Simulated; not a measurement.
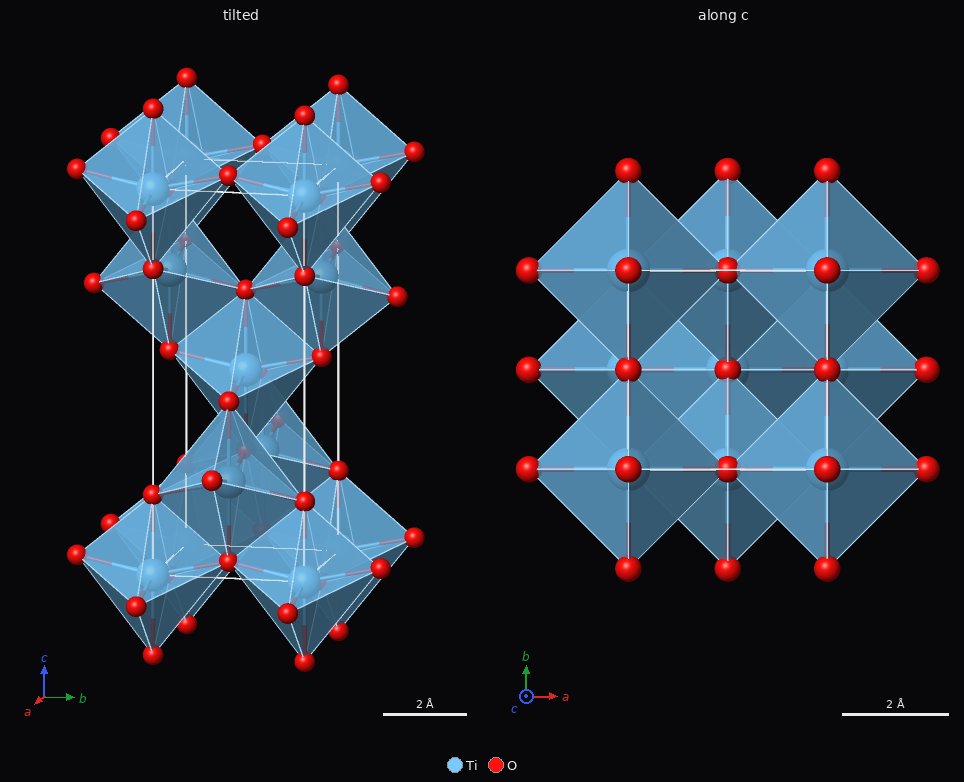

The crystal in a polyhedral representation, seen slightly off an axis and along the c axis. Lines trace the edges of the conventional unit cell. Some atoms of the next cells are drawn as well.

TiO₂, anatase, space group I4_1/amd (No. 141), a = 3.778 Å, b = 3.778 Å, c = 9.583 Å, α = 90.00°, β = 90.00°, γ = 90.00°. Starting structure: a structure listed in the Materials Project. Earlier steps of the study, as a rule a relaxation of our own, may have changed the cell and positions, so they can lie some per cent off the listed ones. The program was used for an electronic-structure calculation on it.

This one geometry was computed with an electronic-structure code (DFT, plane waves, PAW) at four levels of theory: PBE, r2SCAN, HSE06 and PBE0. It was relaxed beforehand with r2SCAN.

> Which level gives the highest pressure at this volume, and what does that say about its equilibrium volume?

Highest: PBE (4.7 GPa), which points to the largest equilibrium volume. Lowest, with the smallest volume: HSE06 (-2.6 GPa) and PBE0 (-2.7 GPa). Levels within 0.5 GPa of each other can't be told apart.

> How does the band gap change with the level of theory?

PBE: a gap of 2.15 eV, indirect; r2SCAN: a gap of 2.53 eV, indirect; HSE06: a gap of 3.64 eV, indirect; PBE0: a gap of 4.38 eV, indirect.

> Collect the results in a table.

| level | cutoff (eV) | k-mesh of the run's cell | gap (eV) | pressure (GPa) |
| --- | --- | --- | --- | --- |
| PBE | 420 | 10×10×10 | 2.15 | 4.7 |
| r2SCAN | 500 | 10×10×10 | 2.53 | 0.0 |
| HSE06 | 420 | 6×6×6 | 3.64 | -2.6 |
| PBE0 | 420 | 6×6×6 | 4.38 | -2.7 |

Gaps are taken on the k-mesh, the band path or extra points of each run.

Wall times with 6 atoms in the input: PBE band structure, 4.2 s; r2SCAN single point, 10 s; HSE06 single point, 2.3 min; PBE0 single point, 2.4 min. They ran on 4 threads of Arm Neoverse V1. Launch command: `dft run input.yaml --threads 4 --pin off --max-ram 6451MiB --backend cpu --events-out ev --progress --plain --runs-dir out`. The times give a sense of scale, and aren't a controlled comparison. The hosts were shared, so the times are rough. The program was a development build.
